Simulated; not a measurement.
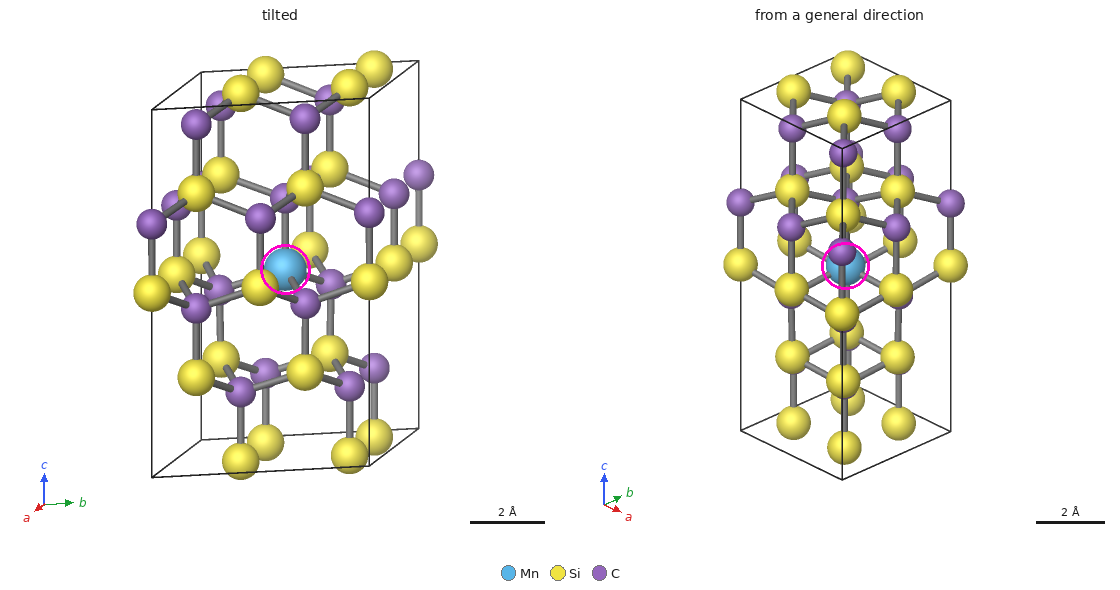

Shown here is a ball-and-stick view of the crystal, taken slightly off an axis and from a general direction. One supercell is framed, with atoms on its boundary repeated. The host is SiC, in a cell of 32 sites, and the cell is neutral. A ring marks the defect's site.

**What imperfection does the supercell contain?**

Manganese on a silicon site (a substitutional impurity). It is bonded to four C in a tetrahedral arrangement at about 1.9 Å.

Level of theory and settings: unnamed code, DFT PBE, scalar-relativistic, plane waves, PAW, plane waves up to 420 eV, 2×2×2 k-points, Gaussian smearing of 0.01 eV, collinear spins.

**Is a magnetic moment found?**

Yes, a net moment of 3.0 μB per cell in this solution.

The atoms were relaxed in the host's cell with DFT PBE, scalar-relativistic, plane waves, PAW.

The PBE relaxation behind this (32 atoms in its input) took 9.1 s (wall time) on 4 threads of Intel Xeon 6975P-C (Granite Rapids), with a peak memory of 1.2 GiB. The machine was shared, and the program was a development build.
